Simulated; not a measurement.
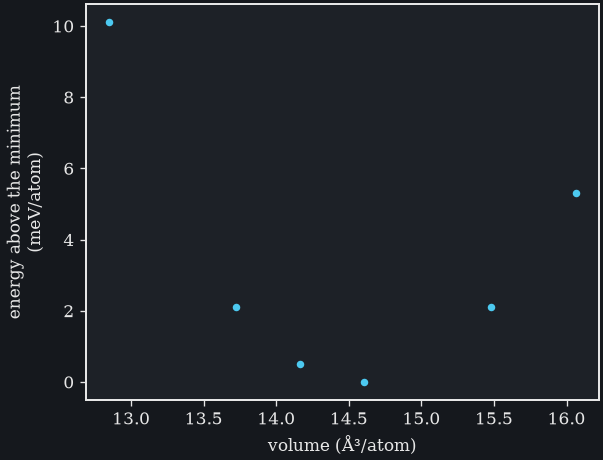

The picture above shows the energy above the minimum against volume for SiO₂, space group P2_13 (No. 198).

Starting cell:
```
Si O
1.0
     7.05029    0.00000    0.00000
     0.00000    7.05029    0.00000
     0.00000    0.00000    7.05029
Si O
8 16
Direct
  0.28376 0.28376 0.28376
  0.21624 0.71624 0.78376
  0.78376 0.21624 0.71624
  0.71624 0.78376 0.21624
  0.02207 0.02207 0.02207
  0.47793 0.97793 0.52207
  0.52207 0.47793 0.97793
  0.97793 0.52207 0.47793
  0.15276 0.15276 0.15276
  0.34724 0.84724 0.65276
  0.65276 0.34724 0.84724
  0.84724 0.65276 0.34724
  0.63912 0.66442 0.03791
  0.86088 0.33558 0.53791
  0.13912 0.83558 0.96209
  0.36088 0.16442 0.46209
  0.03791 0.63912 0.66442
  0.53791 0.86088 0.33558
  0.96209 0.13912 0.83558
  0.46209 0.36088 0.16442
  0.66442 0.03791 0.63912
  0.33558 0.53791 0.86088
  0.83558 0.96209 0.13912
  0.16442 0.46209 0.36088
```

Calculation: third-order Birch-Murnaghan fit to density functional energies at scaled volumes of the given relaxed cell, shape and atoms relaxed at each volume; energies count from the fitted minimum; plane waves with PAW datasets, Γ-centred k mesh. Level: LDA, no spin polarisation.

```json
{"setting": "wave cutoff", "value": "420 eV"}
{"setting": "k mesh", "value": "4×4×4"}
{"setting": "occupations", "value": "Gaussian"}
{"setting": "smearing width", "value": "0.02 eV"}
```

The points at volume 13.288 Å³/atom and 15.040 Å³/atom are left out of the plot. What values does the calculation give there?

```csv
volume (Å³/atom),energy above the minimum (meV/atom)
13.288,5.1
15.040,0.6
```

Wall times with 24 atoms in the input, where recorded: LDA relaxation (7 runs), 21 to 44 s each; LDA cell relaxation, 50 s. They ran on 4 threads of virtual AMD Turin (Zen 5). Launch command: `dft run input.yaml --threads 4 --pin off --max-ram 10240MiB --backend cpu --events-out ev --progress --plain --runs-dir out`. Each time covers all that its run computed. The hosts were shared with other jobs. The program was a development build.
